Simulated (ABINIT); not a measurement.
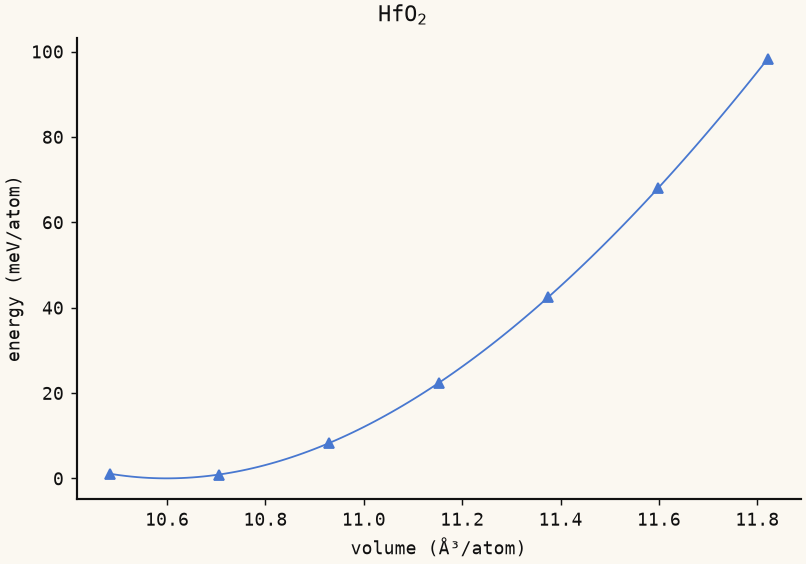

The picture above shows the energy against volume for HfO₂, space group Fm-3m (No. 225).

The given structure:
```
CELL_PARAMETERS angstrom
0.00000 2.55750 2.55750
2.55750 0.00000 2.55750
2.55750 2.55750 0.00000
ATOMIC_POSITIONS crystal
Hf 0.00000 0.00000 0.00000
O 0.75000 0.75000 0.75000
O 0.25000 0.25000 0.25000
```

How it was computed, with ABINIT 10.8.3: plane-wave DFT, no spin polarisation; energies at scaled volumes of the given cell, shape and fractions fixed, counted from the fit's minimum, third-order Birch-Murnaghan fit. Level: WC.

- k mesh: 9×9×9
- occupations: Fermi–Dirac
- smearing width: 0.05 eV
- potentials: JTH PAW PBE v2.0
- wave cutoff: 625.9 eV
- program settings: ecut fine grid 1224.51 eV

This calculation gives: equilibrium volume 10.60 Å³/atom and bulk modulus 272 GPa.

Now the level changes from WC to RPBE. What happens?

The equilibrium volume rises from 10.60 to 11.13 Å³/atom (+5.0 %) and the bulk modulus falls from 272 to 237 GPa (−13 %).

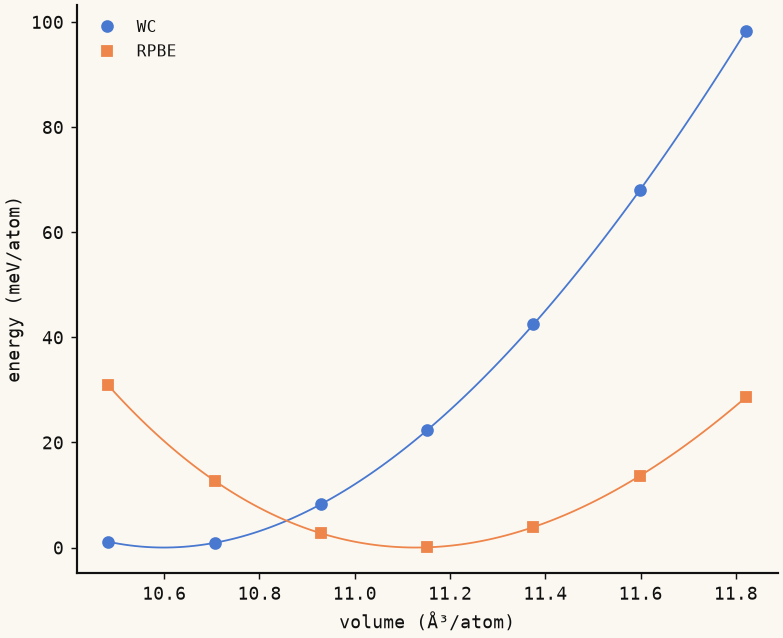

The two results together.

For both, limits of the calculation: pressures at fixed basis lie under the slope of the energies.

V0 and the bulk modulus come from third-order Birch–Murnaghan fits.

Wall times with 3 atoms in the input: WC equation of state, 2.5 min; RPBE equation of state, 2.6 min. They ran on one thread of Arm Neoverse V1. Launch command: `abinit run.abi > log 2>&1`. This isn't a like-for-like benchmark. The hosts were shared, so the times are rough.
